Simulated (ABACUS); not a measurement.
# Single-point calculation at one volume of an equation of state, with input and output: Co (part 1 of 2)

The run: single-point calculation at one volume of an equation of state of Co (2 atoms in the cell). Method and program: Kohn-Sham DFT of a periodic cell, PBE, PseudoDojo NC SR 0.4.1 PBE standard, spin-polarised (ABACUS 3.10.1).

The structure derives from a Materials Project entry. It belongs to a series of runs on one base structure; here: volume scaled by 0.94.

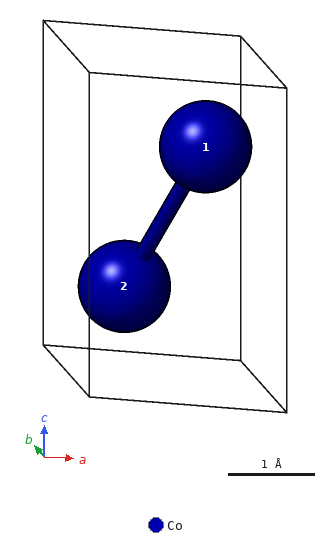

The structure (ball-and-stick view of the cell of the calculation, seen slightly off an axis; atoms are numbered from 1 in the order of the input). Near neighbours in the crystal (not all of them lie inside the picture): Co has 12 Co at 2.42 Å.

The input:
```
INPUT_PARAMETERS
suffix              Co
calculation         scf
basis_type          lcao
pseudo_dir          ./
orbital_dir         ./
symmetry            1
dft_functional      pbe
ecutwfc             100
pseudo_rcut         10
nspin               2
nbands              23
ks_solver           genelpa
smearing_method     fd
smearing_sigma      0.00367493
scf_thr             1e-07
scf_nmax            100
mixing_type         broyden
mixing_beta         0.4
cal_force           1
cal_stress          1
out_mul             1
```

File STRU:
```
ATOMIC_SPECIES
Co 58.9332 Co.upf

NUMERICAL_ORBITAL
Co_confined-atom_7au_4s3p3d1f.orb

LATTICE_CONSTANT
1.8897261246

LATTICE_VECTORS
2.4215367659 0.0000000000 0.0000000000
-1.2107683830 2.0971123555 0.0000000000
0.0000000000 0.0000000000 3.9390568819

ATOMIC_POSITIONS
Direct

Co
0.0
2
0.6666666667 0.3333333333 0.7500000000 1 1 1 mag 2
0.3333333333 0.6666666667 0.2500000000 1 1 1 mag 2
```

File KPT:
```
K_POINTS
0
Gamma
12 12 7 0 0 0
```

Run on 4 threads of Intel Xeon @ 2.80GHz (Skylake/Cascade Lake), 24 GiB of memory available, shared host.

Run as:
```bash
OMP_NUM_THREADS=1 mpirun -np 4 abacus > log
```

Output:
```
ABACUS v3.10.1

               Atomic-orbital Based Ab-initio Computation at UStc

 ------------------------------------------------------------------------------------

 READING GENERAL INFORMATION
                           global_out_dir = OUT.Co/
                           global_in_card = INPUT
                               pseudo_dir = ./
                              orbital_dir = ./
                                    DSIZE = 4
                                    GSIZE = 1

 READING UNITCELL INFORMATION
                                    ntype = 1
                  lattice constant (Bohr) = 1.88973
              lattice constant (Angstrom) = 1

 READING ATOM TYPE 1
                               atom label = Co
                      L=0, number of zeta = 4
                      L=1, number of zeta = 3
                      L=2, number of zeta = 3
                      L=3, number of zeta = 1
             number of atom for this type = 2
               magnetization of element 1 = 2

                        TOTAL ATOM NUMBER = 2
DIRECT COORDINATES
    atom                   x                   y                   z     mag                  vx                  vy                  vz
taud_Co1            0.6666666667        0.3333333333        0.7500000000  2.0000        0.0000000000        0.0000000000        0.0000000000
taud_Co2            0.3333333333        0.6666666667        0.2500000000  2.0000        0.0000000000        0.0000000000        0.0000000000

                          Volume (Bohr^3) = 134.99
                             Volume (A^3) = 20.0034

 Lattice vectors: (Cartesian coordinate: in unit of a_0)
             +2.42154                  +0                  +0
             -1.21077            +2.09711                  +0
                   +0                  +0            +3.93906
 Reciprocal vectors: (Cartesian coordinate: in unit of 2 pi/a_0)
            +0.412961           +0.238423                  -0
                   -0           +0.476846                  -0
                   +0                  -0           +0.253868
 The esolver type has been set to : ksdft_lcao

                PAO radial cut off (Bohr) = 10

 Read in pseudopotential file is Co.upf
                     pseudopotential type = NC
          exchange-correlation functional = PBE
                 nonlocal core correction = 1
                        valence electrons = 17
                                     lmax = 2
                           number of zeta = 4
                     number of projectors = 6
                           L of projector = 0
                           L of projector = 0
                           L of projector = 1
                           L of projector = 1
                           L of projector = 2
                           L of projector = 2
     initial pseudo atomic orbital number = 20
 The readin total magnetization is 4

 SETUP THE ELECTRONS NUMBER
            electron number of element Co = 17
      total electron number of element Co = 34
            AUTOSET number of electrons:  = 34
                           occupied bands = 17
                                   NLOCAL = 70
                                   NBANDS = 23
                                   NBANDS = 23
                                   NLOCAL = 70

%%%%%%%%%%%%%%%%%%%%%%%%%%%%%%%%%%%%%%%%%%%%%%%%%%%%%%%%%%%%%%%%%%%%%%%%%%%%%%%%%%%%%%%%%%%%%%%%%%%%%%%%%%
 Warning: the number of valence electrons in pseudopotential > 9 for Co: [Ar] 3d7 4s2
 Pseudopotentials with additional electrons can yield (more) accurate outcomes, but may be less efficient.
 If you're confident that your chosen pseudopotential is appropriate, you can safely ignore this warning.
%%%%%%%%%%%%%%%%%%%%%%%%%%%%%%%%%%%%%%%%%%%%%%%%%%%%%%%%%%%%%%%%%%%%%%%%%%%%%%%%%%%%%%%%%%%%%%%%%%%%%%%%%%

 SETUP THE PLANE WAVE BASIS
 energy cutoff for charge/potential (unit:Ry) = 400
            fft grid for charge/potential = [ 30, 30, 48 ]
                        fft grid division = [ 5, 5, 4 ]
        big fft grid for charge/potential = [ 6, 6, 12 ]
                                     nbxx = 108
                                     nrxx = 10800

 SETUP PLANE WAVES FOR CHARGE/POTENTIAL
                    number of plane waves = 18341
                         number of sticks = 583

 PARALLEL PW FOR CHARGE/POTENTIAL
     PROC   COLUMNS(POT)             PW
        1            146           4588
        2            145           4583
        3            146           4584
        4            146           4586
 --------------- sum -------------------
        4            583          18341
                            number of |g| = 888
                                  max |g| = 36.1313
                                  min |g| = 0

----------- Double Check Mixing Parameters Begin ------------
mixing_type: broyden
mixing_beta: 0.4
mixing_gg0: 1
mixing_gg0_min: 0.1
mixing_beta_mag: 1.6
mixing_gg0_mag: 0
mixing_ndim: 8
----------- Double Check Mixing Parameters End ------------

 LATTICE VECTORS: (CARTESIAN COORDINATE: IN UNIT OF A0)
             +2.42154                  +0                  +0
             -1.21077            +2.09711                  +0
                   +0                  +0            +3.93906
                       right hand lattice = 1
                                   NORM_A = 2.42154
                                   NORM_B = 2.42154
                                   NORM_C = 3.93906
                           ALPHA (DEGREE) = 90
                           BETA  (DEGREE) = 90
                           GAMMA (DEGREE) = 120

 The lattice vectors have been changed (STRU_SIMPLE.cif)

(for optimal symmetric configuration:)
                             BRAVAIS TYPE = 4
                     BRAVAIS LATTICE NAME = 04. Hexagonal cell
                                    ibrav = 4
                                    IBRAV = 4
                                  BRAVAIS = HEXAGONAL CELL
                       LATTICE CONSTANT A = 2.42154
                                C/A RATIO = 1.62668
Original cell was already a primitive cell.
                        ROTATION MATRICES = 24
              PURE POINT GROUP OPERATIONS = 12
                   SPACE GROUP OPERATIONS = 24
                                       C2 = 3
                                       C3 = 2
                                       C4 = 0
                                       C6 = 0
                                       S1 = 3
                                       S3 = 0
                                       S4 = 0
                                       S6 = 2
                              POINT GROUP = D_3d
                                       C2 = 7
                                       C3 = 2
                                       C4 = 0
                                       C6 = 2
                                       S1 = 7
                                       S3 = 2
                                       S4 = 0
                                       S6 = 2
               POINT GROUP IN SPACE GROUP = D_6h

 SETUP K-POINTS
                                    nspin = 2
                   Input type of k points = Monkhorst-Pack(Gamma)
                                   nkstot = 1008
                       right hand lattice = 1
(for reciprocal lattice: )
                             BRAVAIS TYPE = 4
                     BRAVAIS LATTICE NAME = 04. Hexagonal cell
                                    ibrav = 4
                       right hand lattice = 1
(for k-lattice: )
                             BRAVAIS TYPE = 4
                     BRAVAIS LATTICE NAME = 04. Hexagonal cell
                                    ibrav = 4
                       right hand lattice = 1
                        ROTATION MATRICES = 24
                               nkstot_ibz = 76
K-POINTS REDUCTION ACCORDING TO SYMMETRY
     IBZ    DIRECT_X    DIRECT_Y    DIRECT_Z  WEIGHT  ibz2bz
       1  0.00000000  0.00000000  0.00000000  0.0010       0
       2 -0.08333333  0.08333333  0.00000000  0.0060       1
       3 -0.16666667  0.16666667  0.00000000  0.0060       2
       4 -0.25000000  0.25000000  0.00000000  0.0060       3
       5 -0.33333333  0.33333333  0.00000000  0.0060       4
       6 -0.41666667  0.41666667  0.00000000  0.0060       5
       7  0.50000000  0.50000000  0.00000000  0.0030       6
       8 -0.08333333  0.16666667  0.00000000  0.0060      13
       9 -0.16666667  0.25000000  0.00000000  0.0119      14
      10 -0.25000000  0.33333333  0.00000000  0.0119      15
      11 -0.33333333  0.41666667  0.00000000  0.0119      16
      12  0.50000000  0.41666667  0.00000000  0.0119      17
      13 -0.16666667  0.33333333  0.00000000  0.0060      26
      14 -0.25000000  0.41666667  0.00000000  0.0119      27
      15  0.50000000  0.33333333  0.00000000  0.0119      28
      16  0.41666667  0.41666667  0.00000000  0.0060      29
      17  0.50000000  0.25000000  0.00000000  0.0060      39
      18  0.41666667  0.33333333  0.00000000  0.0119      40
      19  0.33333333  0.33333333  0.00000000  0.0020      52
      20  0.00000000  0.00000000  0.14285714  0.0020     144
      21 -0.08333333  0.08333333  0.14285714  0.0119     145
      22 -0.16666667  0.16666667  0.14285714  0.0119     146
      23 -0.25000000  0.25000000  0.14285714  0.0119     147
      24 -0.33333333  0.33333333  0.14285714  0.0119     148
      25 -0.41666667  0.41666667  0.14285714  0.0119     149
      26  0.50000000  0.50000000  0.14285714  0.0060     150
      27 -0.08333333  0.16666667  0.14285714  0.0119     157
      28 -0.16666667  0.25000000  0.14285714  0.0238     158
      29 -0.25000000  0.33333333  0.14285714  0.0238     159
      30 -0.33333333  0.41666667  0.14285714  0.0238     160
[... 46 further k points ...]

                               nkstot now = 76
[... K-POINTS DIRECT COORDINATES: 76 rows ...]

           k-point number in this process = 76
       minimum distributed K point number = 76
[... stars of the k points ...]
                             nks(nspin=2) = 152
                          nkstot(nspin=2) = 152

[... K-POINTS CARTESIAN COORDINATES: 152 rows ...]

[... K-POINTS DIRECT COORDINATES: 152 rows ...]

 SETUP PLANE WAVES FOR WAVE FUNCTIONS
     energy cutoff for wavefunc (unit:Ry) = 100
              fft grid for wave functions = [ 30, 30, 48 ]
                    number of plane waves = 3393
                         number of sticks = 187

 PARALLEL PW FOR WAVE FUNCTIONS
     PROC   COLUMNS(POT)             PW
        1             47            851
        2             47            851
        3             46            844
        4             47            847
 --------------- sum -------------------
        4            187           3393

 SET NONLOCAL PSEUDOPOTENTIAL PROJECTORS
 max number of nonlocal projetors among all species is 6

 -------------------------------------------
 SELF-CONSISTENT
 -------------------------------------------

 SETUP SEARCHING RADIUS FOR PROGRAM TO SEARCH ADJACENT ATOMS
                  longest orb rcut (Bohr) = 7
   longest nonlocal projector rcut (Bohr) = 1.7
                     search radius (Bohr) = 17.4
              searching radius is (Bohr)) = 17.4
         searching radius unit is (Bohr)) = 1.89
                         PeriodicBoundary = 1
                        Radius(unit:lat0) = 9.21
                                   glayer = [ 6, 6, 4 ]
                             glayer_minus = [ 5, 5, 3 ]

Find the coordinate range of the input atom(unit:lat0).
                                  min_tau = [ -18.2, -9.79, -10.8 ]
                                  max_tau = [ 19.4, 11.9, 14.8 ]
                                BoxNumber = [ 11, 11, 7 ]

 SETUP EXTENDED REAL SPACE GRID FOR GRID INTEGRATION
                          real space grid = [ 30, 30, 48 ]
                 big cell numbers in grid = [ 6, 6, 12 ]
             meshcell numbers in big cell = [ 5, 5, 4 ]
                        extended fft grid = [ 11, 11, 12 ]
                dimension of extened grid = [ 29, 29, 37 ]
                            UnitCellTotal = 100
              Atom number in sub-FFT-grid = 2
    Local orbitals number in sub-FFT-grid = 70
                                ParaV.nnr = 139043

                                 init_chg = atomic

 LCAO ALGORITHM --------------- ION=   1  ELEC=   1--------------------------------
          total magnetism (Bohr mag/cell) = 3.14479
       absolute magnetism (Bohr mag/cell) = 3.22563
                        nelec for spin up = 18.5724
                      nelec for spin down = 15.4276

 Density error is 0.0339896880192
----------------------------------------------------------
     Energy           Rydberg                 eV
----------------------------------------------------------
 E_KohnSham     -612.1246374165      -8328.3829550489
 E_Harris       -614.5619562893      -8361.5443795615
 E_Fermi        1.5766342197         21.4512090501
----------------------------------------------------------

 LCAO ALGORITHM --------------- ION=   1  ELEC=   2--------------------------------
          total magnetism (Bohr mag/cell) = 3.0118
       absolute magnetism (Bohr mag/cell) = 3.35976
                        nelec for spin up = 18.5059
                      nelec for spin down = 15.4941

 Density error is 0.0144868173769
----------------------------------------------------------
     Energy           Rydberg                 eV
----------------------------------------------------------
 E_KohnSham     -612.1353201850      -8328.5283015704
 E_Harris       -611.6580306411      -8322.0344441777
 E_Fermi        1.5485307994         21.0688424001
----------------------------------------------------------

 LCAO ALGORITHM --------------- ION=   1  ELEC=   3--------------------------------
          total magnetism (Bohr mag/cell) = 3.0638
       absolute magnetism (Bohr mag/cell) = 3.37539
                        nelec for spin up = 18.5319
                      nelec for spin down = 15.4681

 Density error is 0.00311303446445
----------------------------------------------------------
     Energy           Rydberg                 eV
----------------------------------------------------------
 E_KohnSham     -612.1355568667      -8328.5315217906
 E_Harris       -612.0355657670      -8327.1710730853
 E_Fermi        1.5529915513         21.1295340438
----------------------------------------------------------

 LCAO ALGORITHM --------------- ION=   1  ELEC=   4--------------------------------
          total magnetism (Bohr mag/cell) = 3.08367
       absolute magnetism (Bohr mag/cell) = 3.38693
                        nelec for spin up = 18.5418
                      nelec for spin down = 15.4582

 Density error is 0.00163758966596
----------------------------------------------------------
     Energy           Rydberg                 eV
```
